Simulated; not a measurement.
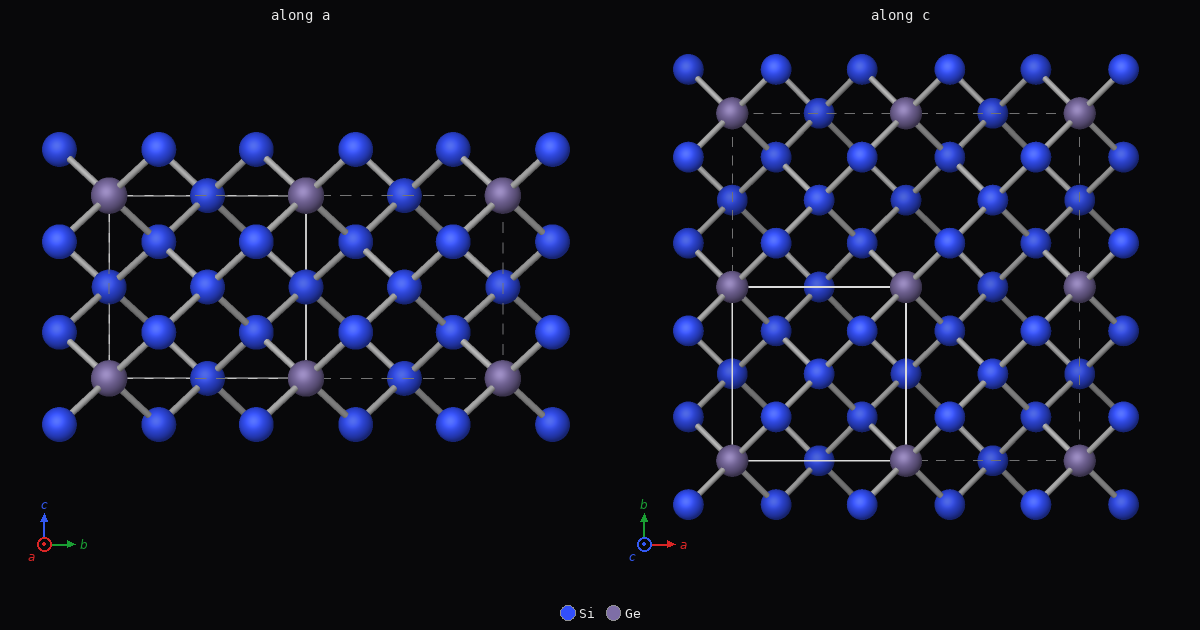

Structure drawing (ball-and-stick), viewed along the a axis and along the c axis. The picture spans 2×2×1 cells, one simulation cell being drawn with solid lines. Some atoms of the next cells are drawn as well.

The run was set up as follows:
```yaml
crystal:
  lattice:
    - [5.7413668519, 0.0, 0.0]
    - [0.0, 5.7413668519, 0.0]
    - [0.0, 0.0, 5.3312692196]
  atoms:
    - { symbol: Si, position: [0.2524307582, 0.2524307582, 0.2524307582] }
    - { symbol: Si, position: [0.0, 0.5, 0.5] }
    - { symbol: Si, position: [0.5, 0.5, 0.0] }
    - { symbol: Si, position: [0.5, 0.0, 0.5] }
    - { symbol: Si, position: [0.7475692418, 0.2524307582, 0.7475692418] }
    - { symbol: Si, position: [0.7475692418, 0.7475692418, 0.2524307582] }
    - { symbol: Si, position: [0.2524307582, 0.7475692418, 0.7475692418] }
    - { symbol: Ge, position: [0.0, 0.0, 0.0] }
basis:
  ecutwfc: 500
kpoints:
  mp_grid: { grid: [6, 6, 6] }
hamiltonian:
  xc: r2scan
scf:
  occupations: { method: gaussian, width: 0.05 }
output:
  forces: true
  stress: true
  eigenvalues: true
```
Run as:
```sh
dft run input.yaml --threads 2 --pin off --max-ram 5120MiB --backend cpu --events-out ev --progress --plain --runs-dir out
```

Calculation details: DFT r2SCAN, scalar-relativistic, plane waves, PAW; plane-wave cutoff 500 eV, a 6×6×6 k-point grid, Gaussian smearing of 0.05 eV, no spin polarisation.

Question: Does it come out as a metal, or with a gap?

Answer: A semiconductor at this level, with a gap of 0.10 eV on the k-mesh (the true edges may lie between mesh points, so the gap can be somewhat smaller).

Question: What is the computed pressure?

Answer: The computed pressure is -5.9 GPa (stretched: it would shrink). The stress isn't hydrostatic: its largest component is 8.1 GPa in size.

The cell started as a structure listed in the Materials Project. The cell was then strained or its atoms displaced on purpose. The program was used for an electronic-structure calculation on it.

At this level of theory the run's own cell isn't at rest (stretched, at -6 GPa), so its distances can differ from those at equilibrium, the more so the softer the solid.

Cost: the r2SCAN single point behind this (8 atoms in its input) needed 18 s of wall time on 2 threads of Arm Neoverse V2, with a peak memory of 0.74 GiB. The host was shared, and the program was a development build.
